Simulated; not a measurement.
# Geometry relaxation of WO3 (part 2 of 2)

Continued. System: WO3 (8 atoms in the cell). Method: DFT PBE, scalar-relativistic, plane waves, PAW, no spin polarisation; cutoff 420 eV, 6×6×8 k-mesh, Gaussian smearing of 0.02 eV. The structure derives from an entry of the Crystallography Open Database.

Geometry of the input (Å; fractional positions):
```
5.3458  0.0000  0.0000
0.0000  5.3458  0.0000
0.0000  0.0000  3.9971
W  0.5000  0.0000  0.9329
W  0.0000  0.5000  0.0671
O  0.2500  0.7500  0.0000
O  0.7500  0.7500  0.0000
O  0.7500  0.2500  0.0000
O  0.2500  0.2500  0.0000
O  0.5000  0.0000  0.4941
O  0.0000  0.5000  0.5059
```

### What the program printed, continued
```
relax step   8: F+E_penalty+E_count = -24176.77915423 eV  Δ(F+E_penalty+E_count) = +1.392e-4 eV  max|allowed force component| = 4.311e-4 eV/Å  Δτ_max = 0.0005 Å  P = +0.002 GPa  Ω = 114.606 Å³  energy of the carried Pulay correction = -1.484e-4 eV  (6 SCF iters, dr2 threshold 6.49e-9 eV, accepted)
iter 1 solved again at ethr=2.92e-8 eV; its pass at ethr=3.10e-3 eV (dr2=1.87e-5 eV) is discarded
SCF iter   1: F=—  HF=-24176.779884 eV  |F-HF|=—  |Δ(HF+E_count)|=         —  Δρ=1.36e-5  dr2=7.36e-8  ethr=2.92e-8  ⟨swp⟩=4.0  Hψ=14883  notcnv=0
preconditioner: auto → Resta (q_TF=auto, 2.476 Å⁻¹)  ε∞=5.5  [insulator: Δε(μ)=0.617 eV  Ē_g=11.271 eV  σ=0.020 eV  W_gap=1.00  n_scr=30 (ndim 8)  ℏωp=24.0 eV  f_vac=0.206  D(μ)=0.00/eV (n_scr^D=0)  ε∞_Penn≈5.5]
SCF iter   2: F=—  HF=-24176.779180 eV  |F-HF|=—  |Δ(HF+E_count)|=   7.04e-4  Δρ=1.06e-5  dr2=9.71e-8  ethr=1.15e-10  ⟨swp⟩=3.2  Hψ=4956  notcnv=0
SCF iter   3: F=—  HF=-24176.779180 eV  |F-HF|=—  |Δ(HF+E_count)|=   1.32e-8  Δρ=4.94e-6  dr2=1.13e-8  ethr=1.15e-10  ⟨swp⟩=2.0  Hψ=2667  notcnv=0
SCF iter   4: F=—  HF=-24176.779180 eV  |F-HF|=—  |Δ(HF+E_count)|=   1.52e-9  Δρ=3.07e-6  dr2=3.65e-9  ethr=1.77e-11  ⟨swp⟩=1.2  Hψ=2012  notcnv=0
SCF iter   5: F=-24176.779180 eV  HF=-24176.779180 eV  |F-HF|=1.46e-11  |Δ(HF+E_count)|=   1.82e-9  Δρ=1.76e-7  dr2=2.83e-11  ethr=1.00e-12  ⟨swp⟩=4.3  Hψ=9381  notcnv=0
SCF 9 converged in 5 iterations: F = -24176.779180 eV  dr2 = 2.83e-11
relax step   9: F+E_penalty+E_count = -24176.77918017 eV  Δ(F+E_penalty+E_count) = -2.593e-5 eV  max|allowed force component| = 4.285e-4 eV/Å  Δτ_max = 0.0000 Å  P = +0.002 GPa  Ω = 114.606 Å³  stress off target by 5.11e-3 GPa  SCF on the basis re-selected at this cell (its energy is not comparable with the rows above)  (5 SCF iters)
```

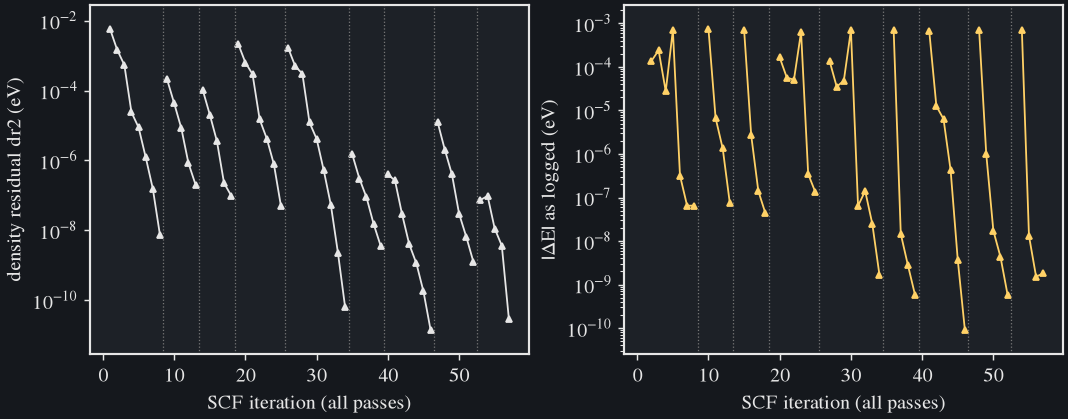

**Figure 1.** Convergence of the self-consistent field: density residual dr2 and size of the energy change against the SCF iteration. The dotted lines part the SCF passes of the relaxation: geometry steps, rejected trials and re-solves on a re-selected basis. The 9 passes take 5 to 9 iterations each, 57 in all.

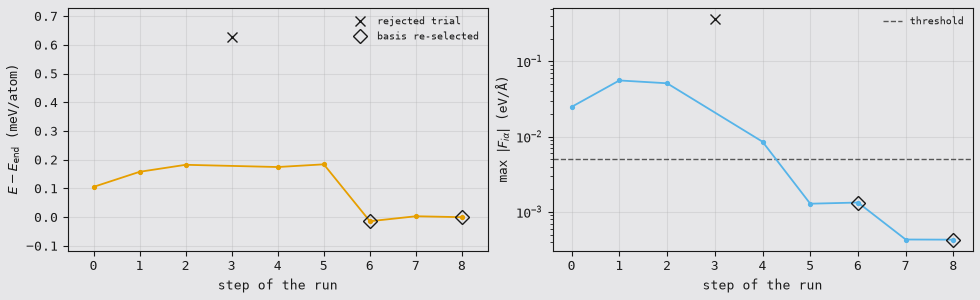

**Figure 2.** Progress of the relaxation, step by step (the first geometry is step 0 here and step 1 in the log). The largest moves relative to the cell, 0.006 Å, are those of W1 and W2. Largest moves by element: W 0.006 Å, O 0.004 Å. The volume changes by +0.3 %, with a = b 5.346 → 5.343 Å (−0.1 %), c 3.997 → 4.015 Å (+0.4 %). Among the contacts that change: W1–O7 2.243 → 2.263 Å. The space group stays P4/nmm (No. 129). The energy falls by 0.1 meV per atom in 6 geometry steps. The largest force component goes from 0.025 to 0.00043 eV/Å. Pressure: 0.21 GPa at the start and 0.00 GPa at the end. The line search rejected the trial step at point 3 (counted from 0) and went back. The energy change given includes the shifts at the re-selections in mid-walk, which come without any move. A last SCF at the same geometry on a re-selected plane-wave basis shifts the energy by next to nothing (0.0 meV per atom). (Atoms are counted from 1 in the order of the input.)

```
basis re-selected at this cell: Δ(F+E_penalty+E_count) = -2.593e-5 eV, ΔP = +0.001 GPa vs the last step (what re-selecting the basis moved, of the pressure what is left beyond the Pulay correction that the steps carried, after the strain that the cell walked since its last selection, with what the two solves' SCF thresholds leave and, on support functions, any second-order correction that the steps lacked; it is no measure of the basis error at this ecutwfc). This SCF's stress stands 5.11e-3 GPa from its target on what of the cell is left free (relax.cell.stress_tol is 5.00e-2 GPa) and its largest allowed force component is 4.29e-4 eV/Å (relax.f_tol is 5.00e-3 eV/Å): within both
SCF converged after 5 iterations
Free energy (F): -24176.779180 eV
Harris-Foulkes:  -24176.779180 eV  (|F-HF|=1.46e-11)
Internal energy: -24176.779180 eV  (E = F + TS)
E sigma→0 (E₀):  -24176.779180 eV
Fermi energy:    6.040213 eV
--- Per-component energies (eV) ---
  E_band       = -726.535783
  E_kinetic    = 1936.897558
  E_local      = -5532.981325  (includes V_loc(G=0)·N_el)
  E_nonlocal   = 283.233885
  E_hartree    = 2039.764188
  E_xc         = -969.439029
  E_vxc        = -1032.415633  (∫ρ·V_xc dr)
  E_paw        = -18071.020180  (= ΣΔE_a)
  E_vpaw       = -460.813432  (= ΣTr[D̂ρ^β])
  E_aug_tail   = 0.014639  (compensation charges beyond the density's cutoff)
  E_ewald      = -3863.248916
  E_smearing   = -0.000000  (= −TS)
  E_closure    = -0.000000  (closes the sum)
  Σ components = -24176.779180   (vs F -24176.779180, Δ=0.00e0)
--- Forces (eV/Å), atoms counted from 1 ---
  atom   1  W      0.00000000     0.00000000    -0.00031191
  atom   2  W      0.00000000     0.00000000     0.00031191
  atom   3  O      0.00000000     0.00000000     0.00000000
  atom   4  O      0.00000000     0.00000000     0.00000000
  atom   5  O      0.00000000     0.00000000     0.00000000
  atom   6  O      0.00000000     0.00000000     0.00000000
  atom   7  O      0.00000000     0.00000000     0.00042851
  atom   8  O      0.00000000     0.00000000    -0.00042851
  max |Σ_I F_I| component: 6.07e-29 eV/Å
--- Stress (GPa, compression-positive) ---
        0.000869       0.000000       0.000000
        0.000000       0.000869       0.000000
        0.000000       0.000000       0.005107
  P = ⅓ Tr σ = 0.0023 GPa (0.023 kbar)
--- Band table (eV; the first three rows and the last of 50) ---
  k-point 0: bands = ["-69.0513", "-69.0509", "-33.3901", "-33.3864", "-33.3221", "-33.3221", "-33.2559", "-33.2559", "-12.6617", "-11.8800", "-11.8770", "-11.7105", "-10.7690", "-10.7690", "-1.3111", "-1.0441", "0.2450", "1.6739", "1.6739", "2.4838", "2.8388", "2.8388", "2.9751", "2.9751", "3.0928", "4.1122", "4.1532", "4.1532", "4.5341", "4.6133", "4.6133", "5.7259", "6.3488", "7.4003", "7.4003", "10.3414", "10.6364", "10.6364", "10.9970", "11.0414"]
  k-point 1: bands = ["-69.0513", "-69.0509", "-33.3954", "-33.3916", "-33.3218", "-33.3218", "-33.2557", "-33.2557", "-12.6179", "-11.8782", "-11.7602", "-11.6365", "-10.7669", "-10.7669", "-1.3114", "-1.0437", "0.2552", "1.3695", "1.3695", "1.9268", "2.4932", "2.7906", "2.7906", "3.0500", "3.0500", "3.9385", "4.2972", "4.2972", "4.5054", "4.6123", "4.6123", "5.7259", "6.3503", "7.7303", "7.7303", "10.6869", "10.6869", "10.9956", "11.0299", "11.0415"]
  k-point 2: bands = ["-69.0513", "-69.0509", "-33.4081", "-33.4041", "-33.3212", "-33.3212", "-33.2552", "-33.2552", "-12.5306", "-11.8737", "-11.4635", "-11.4187", "-10.7617", "-10.7617", "-1.3111", "-1.0419", "0.2803", "0.7628", "0.8707", "0.8707", "1.1742", "2.6380", "2.6380", "2.9960", "2.9960", "3.7269", "4.4364", "4.5837", "4.5837", "4.7848", "4.7848", "5.7281", "6.3535", "8.4619", "8.4619", "10.8449", "10.8449", "10.9927", "11.0413", "12.1330"]
  k-point 49: bands = ["-69.0510", "-69.0510", "-33.4239", "-33.4239", "-33.3241", "-33.3241", "-33.2508", "-33.2508", "-12.1330", "-12.1330", "-11.0037", "-11.0037", "-10.7926", "-10.7926", "-1.1927", "-1.1927", "-0.5413", "-0.5413", "0.3249", "0.3249", "2.2451", "2.2451", "2.3719", "2.3719", "3.3118", "3.3118", "3.7755", "3.7755", "3.9659", "3.9659", "5.3373", "5.3373", "9.4516", "9.4516", "9.6890", "9.6890", "11.1800", "11.1800", "12.2834", "12.2834"]
--- Relaxed structure (7 steps of the walk, 6 accepted, 2 SCFs on fresh bases) ---
  F+E_penalty+E_count = -24176.77918017 eV   max|allowed force component| = 4.285e-4 eV/Å   (the final SCF, on the basis selected at the relaxed cell)
  cell:  # Å, volume = 114.6064 Å³
    - [5.342980019680162, -4.807492108098386e-35, 0.0]
    - [-4.807492108098386e-35, 5.342980019680162, 0.0]
    - [0.0, 0.0, 4.014595873709124]
  atoms:
    - { symbol: W, position: [0.5, 3.5182455829936734e-37, 0.9313612216156949] }
    - { symbol: W, position: [2.4099982243506676e-36, 0.5, 0.06863877838430506] }
    - { symbol: O, position: [0.25, 0.75, -1.356238591241293e-20] }
    - { symbol: O, position: [0.75, 0.75, -1.356238591241293e-20] }
    - { symbol: O, position: [0.75, 0.25, -1.356238591241293e-20] }
    - { symbol: O, position: [0.25, 0.25, -1.356238591241293e-20] }
    - { symbol: O, position: [0.5, 4.292259611252284e-36, 0.4950241886339636] }
    - { symbol: O, position: [-1.236663322422277e-35, 0.5, 0.5049758113660364] }
```

### Trajectory as extended XYZ (Å, eV, eV/Å), 9 frames, from step=1 to step=9
```
8
Lattice="5.3458 0.0000 0.0000 0.0000 5.3458 0.0000 0.0000 0.0000 3.9971" Properties=species:S:1:pos:R:3:forces:R:3 step=1 energy=-24176.77834 pressure_GPa=0.21
W     2.6729    0.0000    3.7290    0.0000   0.0000  -0.0249
W     0.0000    2.6729    0.2681    0.0000   0.0000   0.0249
O     1.3365    4.0094    0.0000    0.0000   0.0000   0.0000
O     4.0094    4.0094    0.0000    0.0000   0.0000   0.0000
O     4.0094    1.3365    0.0000    0.0000   0.0000   0.0000
O     1.3365    1.3365    0.0000    0.0000   0.0000   0.0000
O     2.6729    0.0000    1.9749    0.0000   0.0000   0.0175
O     0.0000    2.6729    2.0222    0.0000   0.0000  -0.0175
8
Lattice="5.3466 0.0000 0.0000 0.0000 5.3466 0.0000 0.0000 0.0000 4.0024" Properties=species:S:1:pos:R:3:forces:R:3 step=2 energy=-24176.77792 pressure_GPa=-0.03
W     2.6733    0.0000    3.7339    0.0000   0.0000  -0.0560
W     0.0000    2.6733    0.2685    0.0000   0.0000   0.0560
O     1.3367    4.0100    0.0000    0.0000   0.0000   0.0000
O     4.0100    4.0100    0.0000    0.0000   0.0000   0.0000
O     4.0100    1.3367    0.0000    0.0000   0.0000   0.0000
O     1.3367    1.3367    0.0000    0.0000   0.0000   0.0000
O     2.6733    0.0000    1.9794    0.0000   0.0000   0.0402
O     0.0000    2.6733    2.0230    0.0000   0.0000  -0.0402
8
Lattice="5.3458 0.0000 0.0000 0.0000 5.3458 0.0000 0.0000 0.0000 4.0072" Properties=species:S:1:pos:R:3:forces:R:3 step=3 energy=-24176.77772 pressure_GPa=-0.08
W     2.6729    0.0000    3.7369    0.0000   0.0000  -0.0513
W     0.0000    2.6729    0.2703    0.0000   0.0000   0.0513
O     1.3365    4.0094    0.0000    0.0000   0.0000   0.0000
O     4.0094    4.0094    0.0000    0.0000   0.0000   0.0000
O     4.0094    1.3365    0.0000    0.0000   0.0000   0.0000
O     1.3365    1.3365    0.0000    0.0000   0.0000   0.0000
O     2.6729    0.0000    1.9830    0.0000   0.0000   0.0344
O     0.0000    2.6729    2.0242    0.0000   0.0000  -0.0344
8
Lattice="5.3348 0.0000 0.0000 0.0000 5.3348 0.0000 0.0000 0.0000 4.0173" Properties=species:S:1:pos:R:3:forces:R:3 step=4 energy=-24176.77416 pressure_GPa=0.75 accepted=F
W     2.6674    0.0000    3.7253    0.0000   0.0000   0.3719
W     0.0000    2.6674    0.2920    0.0000   0.0000  -0.3719
O     1.3337    4.0011    0.0000    0.0000   0.0000   0.0000
O     4.0011    4.0011    0.0000    0.0000   0.0000   0.0000
O     4.0011    1.3337    0.0000    0.0000   0.0000   0.0000
O     1.3337    1.3337    0.0000    0.0000   0.0000   0.0000
O     2.6674    0.0000    1.9831    0.0000   0.0000  -0.2383
O     0.0000    2.6674    2.0343    0.0000   0.0000   0.2383
8
Lattice="5.3431 0.0000 0.0000 0.0000 5.3431 0.0000 0.0000 0.0000 4.0125" Properties=species:S:1:pos:R:3:forces:R:3 step=5 energy=-24176.77778 pressure_GPa=0.03
W     2.6715    0.0000    3.7379    0.0000   0.0000  -0.0086
W     0.0000    2.6715    0.2745    0.0000   0.0000   0.0086
O     1.3358    4.0073    0.0000    0.0000   0.0000   0.0000
O     4.0073    4.0073    0.0000    0.0000   0.0000   0.0000
O     4.0073    1.3358    0.0000    0.0000   0.0000   0.0000
O     1.3358    1.3358    0.0000    0.0000   0.0000   0.0000
O     2.6715    0.0000    1.9858    0.0000   0.0000   0.0049
O     0.0000    2.6715    2.0266    0.0000   0.0000  -0.0049
8
Lattice="5.3433 0.0000 0.0000 0.0000 5.3433 0.0000 0.0000 0.0000 4.0128" Properties=species:S:1:pos:R:3:forces:R:3 step=6 energy=-24176.77771 pressure_GPa=-0.00
W     2.6716    0.0000    3.7379    0.0000   0.0000  -0.0004
W     0.0000    2.6716    0.2749    0.0000   0.0000   0.0004
O     1.3358    4.0075    0.0000    0.0000   0.0000   0.0000
O     4.0075    4.0075    0.0000    0.0000   0.0000   0.0000
O     4.0075    1.3358    0.0000    0.0000   0.0000   0.0000
O     1.3358    1.3358    0.0000    0.0000   0.0000   0.0000
O     2.6716    0.0000    1.9860    0.0000   0.0000   0.0013
O     0.0000    2.6716    2.0268    0.0000   0.0000  -0.0013
8
Lattice="5.3433 0.0000 0.0000 0.0000 5.3433 0.0000 0.0000 0.0000 4.0128" Properties=species:S:1:pos:R:3:forces:R:3 step=7 energy=-24176.77929 pressure_GPa=0.02
W     2.6716    0.0000    3.7379    0.0000   0.0000  -0.0005
W     0.0000    2.6716    0.2749    0.0000   0.0000   0.0005
O     1.3358    4.0075    0.0000    0.0000   0.0000   0.0000
O     4.0075    4.0075    0.0000    0.0000   0.0000   0.0000
O     4.0075    1.3358    0.0000    0.0000   0.0000   0.0000
O     1.3358    1.3358    0.0000    0.0000   0.0000   0.0000
O     2.6716    0.0000    1.9860    0.0000   0.0000   0.0013
O     0.0000    2.6716    2.0268    0.0000   0.0000  -0.0013
8
Lattice="5.3430 0.0000 0.0000 0.0000 5.3430 0.0000 0.0000 0.0000 4.0146" Properties=species:S:1:pos:R:3:forces:R:3 step=8 energy=-24176.77915 pressure_GPa=0.00
W     2.6715    0.0000    3.7390    0.0000   0.0000  -0.0003
W     0.0000    2.6715    0.2756    0.0000   0.0000   0.0003
O     1.3357    4.0072    0.0000    0.0000   0.0000   0.0000
O     4.0072    4.0072    0.0000    0.0000   0.0000   0.0000
O     4.0072    1.3357    0.0000    0.0000   0.0000   0.0000
O     1.3357    1.3357    0.0000    0.0000   0.0000   0.0000
O     2.6715    0.0000    1.9873    0.0000   0.0000   0.0004
O     0.0000    2.6715    2.0273    0.0000   0.0000  -0.0004
8
Lattice="5.3430 0.0000 0.0000 0.0000 5.3430 0.0000 0.0000 0.0000 4.0146" Properties=species:S:1:pos:R:3:forces:R:3 step=9 energy=-24176.77918 pressure_GPa=0.00
W     2.6715    0.0000    3.7390    0.0000   0.0000  -0.0003
W     0.0000    2.6715    0.2756    0.0000   0.0000   0.0003
O     1.3357    4.0072    0.0000    0.0000   0.0000   0.0000
O     4.0072    4.0072    0.0000    0.0000   0.0000   0.0000
O     4.0072    1.3357    0.0000    0.0000   0.0000   0.0000
O     1.3357    1.3357    0.0000    0.0000   0.0000   0.0000
O     2.6715    0.0000    1.9873    0.0000   0.0000   0.0004
O     0.0000    2.6715    2.0273    0.0000   0.0000  -0.0004
```

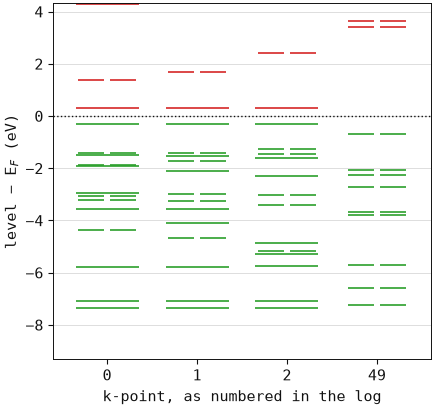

**Figure 3.** Kohn–Sham levels near the Fermi level (dotted) at the few k-points that the log prints; levels within 0.02 eV of each other stand side by side. Among these points the highest filled and lowest empty levels are 0.62 eV apart, which is the gap on the mesh.

### Summary

- outcome: converged
- space group (tolerance 0.01 Å): P4/nmm (129)
- electrons treated: 64
- free energy: −24176.7792 eV
- Fermi energy: 6.040 eV
- gap on the k-point mesh: 0.62 eV
- pressure: 0.00 GPa
- final volume: 114.61 Å³
- largest force (length of the vector) at the end: under 0.001 eV/Å
- final cell: a = 5.343 Å, b = 5.343 Å, c = 4.015 Å, α = 90.00°, β = 90.00°, γ = 90.00°
- hardware: 2 threads of Arm Neoverse V1, 24 GiB of memory available, shared host
- wall time: 61 s (CPU time 2 min)
- peak memory: 0.48 GiB

### Notes

Spin–orbit coupling is left out, which matters for W.
